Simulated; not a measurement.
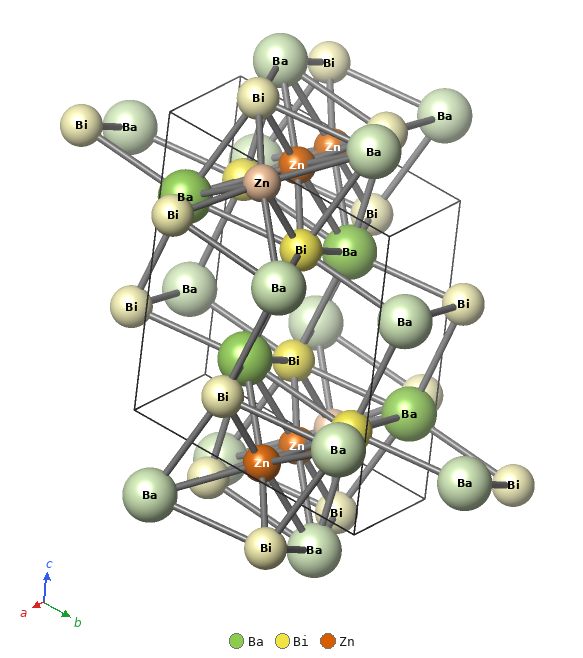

This ball-and-stick model is shown slightly off an axis. The parallelepiped is the cell (the run's own, in a reduced setting). The bonded neighbours beyond the faces are included, in fainter colours.

```yaml
crystal:
  lattice:
    - [0.00000, 0.00000, -7.05314]
    - [0.00000, 7.24318, 0.00000]
    - [7.12627, -3.62159, 3.52657]
  atoms:
    - { symbol: Ba, position: [0.36413, 0.65740, 0.72826] }
    - { symbol: Ba, position: [0.63587, 0.34260, 0.27174] }
    - { symbol: Ba, position: [0.86413, 0.07086, 0.72826] }
    - { symbol: Ba, position: [0.13587, 0.92914, 0.27174] }
    - { symbol: Bi, position: [0.11373, 0.40244, 0.22746] }
    - { symbol: Bi, position: [0.88627, 0.59756, 0.77254] }
    - { symbol: Bi, position: [0.61373, 0.82502, 0.22746] }
    - { symbol: Bi, position: [0.38627, 0.17498, 0.77254] }
    - { symbol: Zn, position: [0.25000, 0.50000, 0.00000] }
    - { symbol: Zn, position: [0.75000, 0.50000, 0.00000] }
```

Computational set-up: DFT, PAW plane waves, r2SCAN, a basis cut at 500 eV, k-points about 0.25 Å⁻¹ apart, Gaussian smearing of 0.027 eV, no spin polarisation.

State the Bader charges by element.

Ba +1.27 e; Zn +0.10 e; Bi -1.32 e.

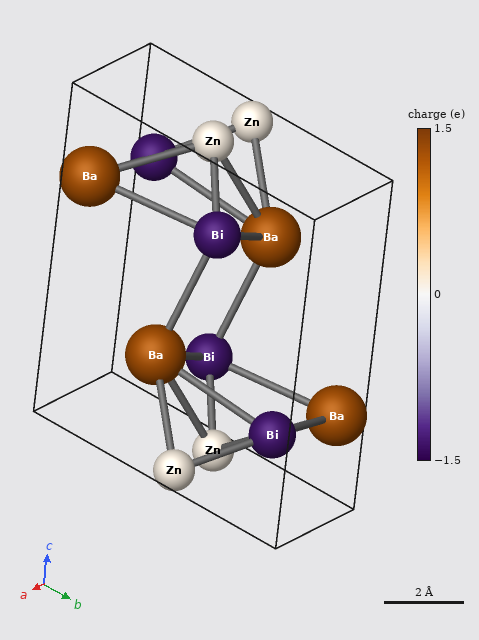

The atoms coloured by those charges.

Provenance: a measured structure from the Crystallography Open Database, scaled to 98.5 % of the listed volume; not relaxed. It went into a calculation with the program.

Cost: the run behind this (10 atoms in its input) took 3.5 min on one thread (processor not recorded). The program was a development build.
